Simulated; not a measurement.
Input file:

```
crystal:
  lattice:
    - [0.0, 2.2142095815, 2.2142095815]
    - [2.2142095815, 0.0, 2.2142095815]
    - [2.2142095815, 2.2142095815, 0.0]
  atoms:
    - { symbol: Nb, position: [0.0, 0.0, 0.0] }
    - { symbol: C, position: [0.5, 0.5, 0.5] }
basis:
  ecutwfc: 420
kpoints:
  mp_grid: { grid: [16, 16, 16] }
hamiltonian:
  xc: lda
scf:
  occupations: { method: gaussian, width: 0.1 }
output:
  forces: true
  stress: true
  eigenvalues: true
  write_density: true
  write_potential: true
  elf: true
  volumetric_format: npy
relax:
  adjacent_minimum: "off"
  f_tol: 0.005
  max_steps: 80
  cell: { stress_tol: 0.05 }
```

Launched as:

```sh
dft run input.yaml --threads 1 --pin off --max-ram 2560MiB --backend cpu --events-out ev --progress --plain --runs-dir out
```

Below, planes, directions and counts refer to the conventional cell (a = 4.43 Å, b = 4.43 Å, c = 4.43 Å, α = 90.00°, β = 90.00°, γ = 90.00°).

The fields are those of the run's last geometry, not of the input's.

Space group Fm-3m; computed without spin polarisation.

The calculation used DFT LDA, scalar-relativistic, plane waves, PAW.

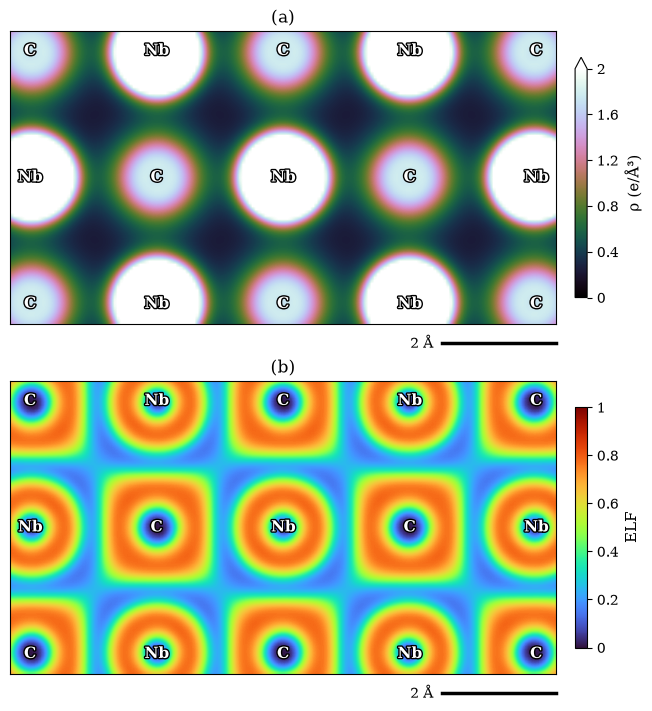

NbC. (a) valence electron density; (b) ELF on the (001) plane of the conventional cell.

Describe what can be read from this map.

Answer.
- The section cuts through Nb and C sites.
- Nb–C (2.21 Å): the density is about 0.59 e/Å³ at the midpoint; the ELF peaks at about 0.75 in the valence shell of C, 0.7 Å from its nucleus, and is about 0.25 at the midpoint.
- Between the atoms the lowest density in this plane is 0.24 e/Å³.
- The features right at Nb lie inside the PAW spheres, where the map follows smoothed inner orbitals and isn't to be read closely.

Does the calculation give a band gap?

Answer. It has no gap at the Fermi level at this level of theory.

The LDA cell relaxation behind this (2 atoms in its input) took 4.7 s of wall time on one thread (processor not recorded). The program was a development build.
